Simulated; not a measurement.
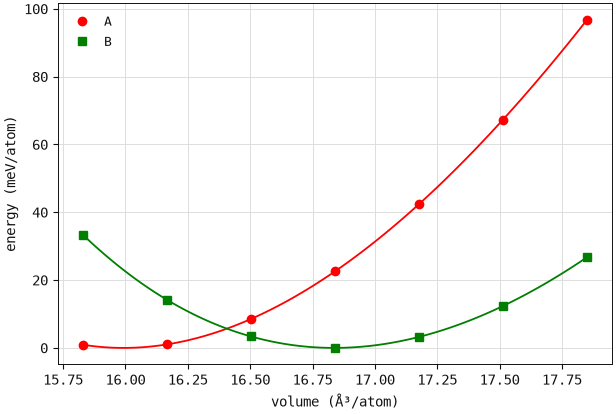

The figure compares two calculations of the energy against volume, each curve from its own zero. The first is for TiAu, space group P4/nmm (No. 129).

The cell holds 4 atoms.

Method: plane-wave DFT, no spin polarisation; energies at scaled volumes of the given cell, shape and fractions fixed, counted from the fit's minimum, third-order Birch-Murnaghan fit. Level: LDA.

- k mesh: 8×8×5
- occupations: Fermi–Dirac
- smearing width: 0.05 eV
- potentials: built-in PAW
- wave cutoff: 420 eV
- density cutoff: 1680 eV

In the second, the level changes from LDA to r2SCAN. The second calculation uses wave cutoff 500.0 eV.

Q: Which of A and B is the second calculation, and what did the change do?

A: B. The equilibrium volume rises from 15.99 to 16.84 Å³/atom (+5.3 %) and the bulk modulus falls from 178 to 157 GPa (−12 %).

For both, limits of the calculation: spin-orbit coupling left out, heavy elements; the atomic fractions, and in a volume scan the shape, are frozen while scaling, which makes layered, chain and framework solids too stiff.

V0 and the bulk modulus come from third-order Birch–Murnaghan fits.

Time and hardware: 16 timed runs behind this (inputs of 4 atoms) took 4.9 to 95 s of wall time each (median 11 s), on 2 threads of Intel Xeon at 2.5 GHz (Skylake/Cascade Lake). For example: LDA single point (7 runs), 4.9 to 6 s each; r2SCAN equation of state, 95 s. The times give a sense of scale, and aren't a controlled comparison. The hosts were shared, and the program was a development build.
